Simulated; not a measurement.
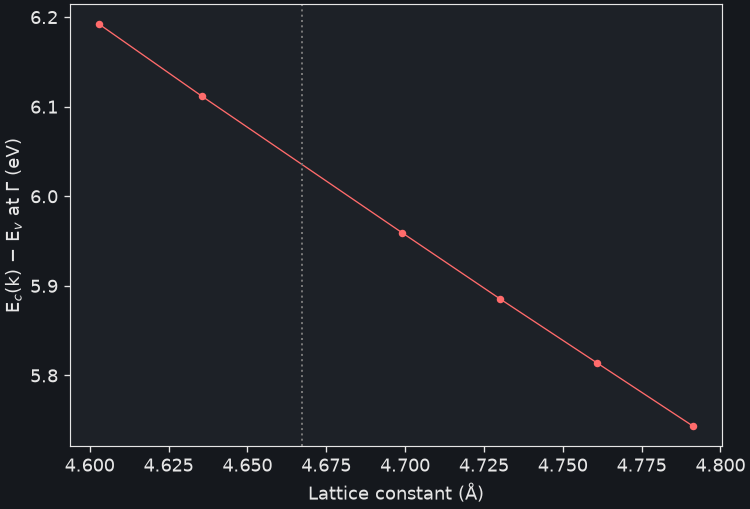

Lowest conduction level at Γ, counted from the valence-band top at L. One run is left out (dotted line).

System: rocksalt CdO, space group Fm-3m, 2 atoms in the primitive cell. The cell is scaled uniformly. Computed with an electronic-structure code: LC-wPBE, built-in PAW, no spin polarisation, no spin-orbit coupling, 6×6×6 k mesh, 420 eV cutoff.

| cell | Γ (eV) |
| --- | --- |
| a = 4.603 Å | 6.19 |
| a = 4.635 Å | 6.11 |
| a = 4.699 Å | 5.96 |
| a = 4.730 Å | 5.89 |
| a = 4.761 Å | 5.81 |
| a = 4.791 Å | 5.74 |

Question: Estimate the values at a = 4.667 Å.

Answer: A fit through the other points against the logarithm of the volume gives 6.04 eV at Γ (a straight line). The run itself gives 6.04 eV, within 0.01 eV of the estimate.

Question: What is the deformation potential dE/d ln V?

Answer: A straight line against ln V has a slope of −3.7 eV at Γ.

The PAW data sets were made with another functional.

Run times: 7 timed runs behind this (LC-wPBE single point; inputs of 2 atoms) needed 23 to 24 s of wall time each (median 23 s), on one thread of Arm Neoverse V2. The hosts were shared, so the times are rough. The program was a development build.
